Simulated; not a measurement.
# SnO: 5 runs along one coordinate

System: SnO (slab, 8 atoms in the cell).
Method: DFT PBE+D3(BJ), scalar-relativistic, plane waves, PAW, PAW set soft_1, no spin polarisation.

The 5 runs differ only in the geometry, by a shift of atoms along one path in a fixed cell. The shift s is measured from run 3: Sn5 moves along the Cartesian direction (−0.71, −0.71, 0.00), and O6, O7 and Sn8 with it in fixed proportion. The structure derives from an entry of the Crystallography Open Database.

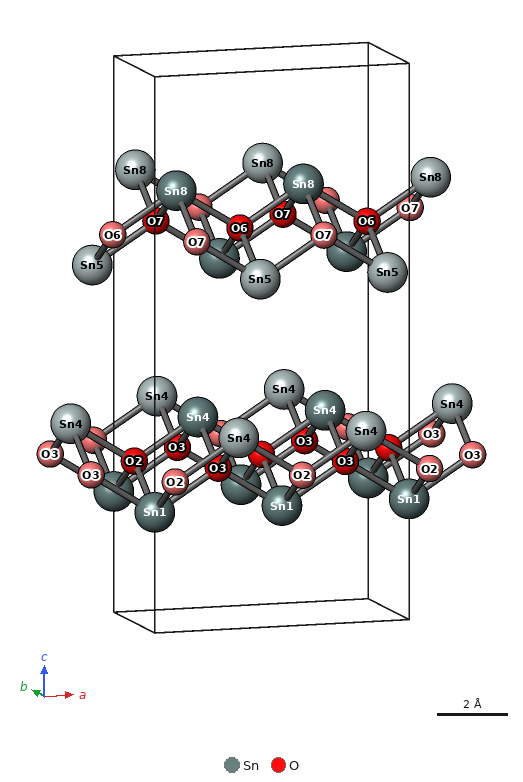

Figure 1. The structure of run 3 (ball-and-stick view of the 2 × 1 repeat of the cell, with the vacuum cut short, seen slightly off an axis; neighbours outside the cell are drawn fainter; atoms are numbered from 1 in the order of the input).

## Input of run 3
```yaml
crystal:
  lattice:
    - [3.8201528477, 0.0002954339, 0.0]
    - [-0.0003145169, 3.8201528461, 0.0]
    - [0.0, 0.0, 22.2260749922]
  atoms:
    - { symbol: Sn, position: [0.999945293, 0.999945293, 0.2024648977] }
    - { symbol: O, position: [0.9999461076, 0.4999461076, 0.2556240249] }
    - { symbol: O, position: [0.4999461076, 0.9999461076, 0.2556240249] }
    - { symbol: Sn, position: [0.499945293, 0.499945293, 0.3087831522] }
    - { symbol: Sn, position: [0.749945293, 0.749945293, 0.5067488299] }
    - { symbol: O, position: [0.7499461076, 0.2499461076, 0.5599079571] }
    - { symbol: O, position: [0.2499461076, 0.7499461076, 0.5599079571] }
    - { symbol: Sn, position: [0.249945293, 0.249945293, 0.6130670844] }
basis:
  ecutwfc: 420
kpoints:
  mp_grid: { grid: [7, 7, 1] }
hamiltonian:
  xc: pbe
  pseudopotentials: { kind: paw, paw: { folder: soft_1 } }
  dispersion: d3bj
scf:
  occupations: { method: gaussian, width: 0.05 }
output:
  forces: true
  eigenvalues: true
efield:
  axis: 3
  dipole_correction: true
  ramp_width: 0.04
```

Command:
```bash
dft run input.yaml --threads 2 --pin off --max-ram 6144MiB --backend cpu --events-out ev --progress --plain --runs-dir out
```

Run 4 differs from it as follows:
```diff
-    - { symbol: Sn, position: [0.749945293, 0.749945293, 0.5067488299] }
-    - { symbol: O, position: [0.7499461076, 0.2499461076, 0.5599079571] }
-    - { symbol: O, position: [0.2499461076, 0.7499461076, 0.5599079571] }
-    - { symbol: Sn, position: [0.249945293, 0.249945293, 0.6130670844] }
+    - { symbol: Sn, position: [0.624945293, 0.624945293, 0.5067488299] }
+    - { symbol: O, position: [0.6249461076, 0.1249461076, 0.5599079571] }
+    - { symbol: O, position: [0.1249461076, 0.6249461076, 0.5599079571] }
+    - { symbol: Sn, position: [0.124945293, 0.124945293, 0.6130670844] }
```

## Results, with one run withheld

| run | shift s of Sn5 (Å) | free energy per atom, from the lowest run given (meV) | gap on the mesh (eV) | force along the path (eV/Å) |
| --- | --- | --- | --- | --- |
| 1 | −1.3506 | 0.00 | 2.65 | 0.000 |
| 2 | −0.6753 | 0.63 | 2.65 | −0.015 |
| 3 | 0.0000 | 2.60 | 2.63 | −0.030 |
| 4 | 0.6753 | ? | ? | ? |
| 5 | 1.3506 | 6.53 | 2.56 | 0.000 |

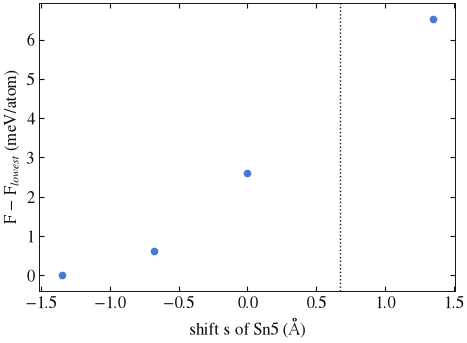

Figure 2. Free energy per atom of the runs given; the dotted line marks run 4.

Estimate the energy of run 4 from the others.

A quadratic polynomial in the coordinate, fitted to the 4 runs given, misses them by at most 0.29 meV per atom. With x = s + 0.1688, it reads F = 1.9762 + 2.3147 x + 0.46498 x² (meV per atom). At run 4 it gives 4.26 meV per atom, and the run itself gives 5.23. The slope of the fit gives a force −dF/ds of −0.025 eV/Å along the path (summed over the atoms that move), and the printed forces give −0.028 eV/Å. The fit has no minimum inside this range. So low a polynomial doesn't follow these energies more closely. The gap on the mesh goes, without turning, from 2.65 eV in run 1 to 2.56 eV in run 5; run 4 has 2.61 eV. These are gaps of this functional on this mesh, which can miss the band edges; they aren't the measured gap.

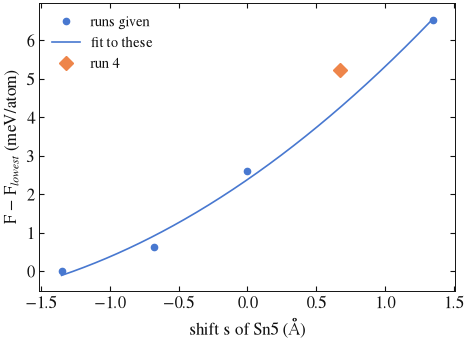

Figure 3. The fit and the withheld run.

## Output, shortened to warnings, some set-up lines, iterations and results (run 4)
```
Basis set: ecut = 420 eV, 6355 PW (Γ), exchange–correlation on 54×54×300 points (8 copies of the dense FFT grid, shifted against one another)
Symmetry: 2 space group operations
k-points: 16 of 49 (time reversal used)
Initial density: superposition of atomic densities (neutral atoms: chi_scale 0, normalization atom)
[...]
SCF iter   1: F=—  HF=-26376.215111 eV  |F-HF|=—  |Δ(HF+E_count)|=         —  Δρ=9.27e-2  dr2=3.31e1  ethr=3.10e-3  p=0.000 e·Å  D=2.13e-7 V/Å  ΔV_dip=-0.00 eV  …
SCF iter   2: F=—  HF=-26370.104734 eV  |F-HF|=—  |Δ(HF+E_count)|=    6.11e0  Δρ=6.53e-2  dr2=1.03e1  ethr=3.10e-3  p=0.000 e·Å  D=2.29e-5 V/Å  ΔV_dip=-0.00 eV  …
SCF iter   3: F=—  HF=-26368.170271 eV  |F-HF|=—  |Δ(HF+E_count)|=    1.93e0  Δρ=1.43e-2  dr2=6.21e-1  ethr=3.10e-3  p=-0.000 e·Å  D=-2.89e-8 V/Å  ΔV_dip=0.00 eV  …
SCF iter   4: F=—  HF=-26368.117043 eV  |F-HF|=—  |Δ(HF+E_count)|=   5.32e-2  Δρ=5.73e-3  dr2=1.82e-1  ethr=7.76e-4  p=0.000 e·Å  D=3.46e-5 V/Å  ΔV_dip=-0.00 eV  …
SCF iter   5: F=—  HF=-26368.085054 eV  |F-HF|=—  |Δ(HF+E_count)|=   3.20e-2  Δρ=1.98e-3  dr2=2.06e-2  ethr=2.27e-4  p=-0.000 e·Å  D=-8.13e-6 V/Å  ΔV_dip=0.00 eV  …
SCF iter   6: F=—  HF=-26368.081493 eV  |F-HF|=—  |Δ(HF+E_count)|=   3.56e-3  Δρ=3.67e-4  dr2=2.33e-3  ethr=2.57e-5  p=0.000 e·Å  D=2.19e-5 V/Å  ΔV_dip=-0.00 eV  …
SCF iter   7: F=—  HF=-26368.081361 eV  |F-HF|=—  |Δ(HF+E_count)|=   1.32e-4  Δρ=3.58e-4  dr2=6.57e-4  ethr=2.92e-6  p=-0.000 e·Å  D=-1.09e-5 V/Å  ΔV_dip=0.00 eV  …
SCF iter   8: F=—  HF=-26368.081223 eV  |F-HF|=—  |Δ(HF+E_count)|=   1.38e-4  Δρ=6.84e-5  dr2=2.09e-5  ethr=8.21e-7  p=0.000 e·Å  D=1.89e-5 V/Å  ΔV_dip=-0.00 eV  …
SCF iter   9: F=—  HF=-26368.081009 eV  |F-HF|=—  |Δ(HF+E_count)|=   2.14e-4  Δρ=3.68e-5  dr2=5.50e-6  ethr=2.61e-8  p=-0.000 e·Å  D=-2.62e-5 V/Å  ΔV_dip=0.00 eV  …
SCF iter  10: F=—  HF=-26368.081008 eV  |F-HF|=—  |Δ(HF+E_count)|=   9.83e-7  Δρ=7.05e-6  dr2=1.79e-7  ethr=6.88e-9  p=0.000 e·Å  D=4.46e-6 V/Å  ΔV_dip=-0.00 eV  …
SCF iter  11: F=-26368.081008 eV  HF=-26368.081008 eV  |F-HF|=1.70e-9  |Δ(HF+E_count)|=   8.66e-9  Δρ=1.38e-6  dr2=3.48e-9  ethr=1.25e-10  p=-0.000 e·Å  D=-1.28e-7 V/Å  …
SCF 1 converged in 11 iterations: F = -26368.081008 eV  dr2 = 3.48e-9
SCF converged after 11 iterations
Free energy (F): -26368.081008 eV
Harris-Foulkes:  -26368.081008 eV  (|F-HF|=1.70e-9)
Internal energy: -26368.081008 eV  (E = F + TS)
E sigma→0 (E₀):  -26368.081008 eV
Fermi energy:    2.294340 eV
Dipole field:    D = 0.000001 V/Å  (p = 0.000001 e·Å, saw-weighted, corrected)
Work function:   Φ+ = 3.8721 eV   Φ− = 3.8721 eV
Levels:          The Fermi level and band energies are counted from a zero that moves with the ramp; work functions are not
--- Per-component energies (eV) ---
  E_band       = -989.912873
  E_kinetic    = 1341.866849
  E_local      = -38557.378287  (includes V_loc(G=0)·N_el)
  E_nonlocal   = 790.018165
  E_hartree    = 18791.085335
  E_xc         = -788.100785
  E_vxc        = -683.414855  (∫ρ·V_xc dr)
  E_paw        = -18126.161420  (= ΣΔE_a)
  E_vpaw       = -1463.180503  (= ΣTr[D̂ρ^β])
  E_aug_tail   = 0.004187  (compensation charges beyond the density's cutoff)
  E_efield     = 0.000000  (sawtooth field / dipole correction)
  E_vefield    = 0.000000  (∫n·V_field dr)
  E_ewald      = 10181.806614
  E_disp       = -1.221666  (pairwise vdW)
  E_smearing   = -0.000000  (= −TS)
  E_closure    = 0.000000  (closes the sum)
  Σ components = -26368.081008   (vs F -26368.081008, Δ=0.00e0)
--- Forces (eV/Å), atoms counted from 1 ---
  atom   1  Sn    -0.00211610    -0.00211644     0.01139880
  atom   2  O     -0.01065390     0.00408384     0.00057282
  atom   3  O      0.00408554    -0.01065324     0.00057282
  atom   4  Sn    -0.01097668    -0.01097844    -0.00143601
  atom   5  Sn     0.01099743     0.01099918     0.00142732
  atom   6  O     -0.00410640     0.01063294    -0.00057551
  atom   7  O      0.01063360    -0.00410470    -0.00057551
  atom   8  Sn     0.00213657     0.00213692    -0.01138510
  max |Σ_I F_I| component: 3.79e-7 eV/Å
```

Cost: 5 timed runs behind this (PBE+D3(BJ) single point; inputs of 8 atoms) needed 7.9 to 12 s of wall time each (median 12 s), on 2 threads of Intel Xeon Platinum 8259CL (Skylake/Cascade Lake). The hosts were shared, and the program was a development build.
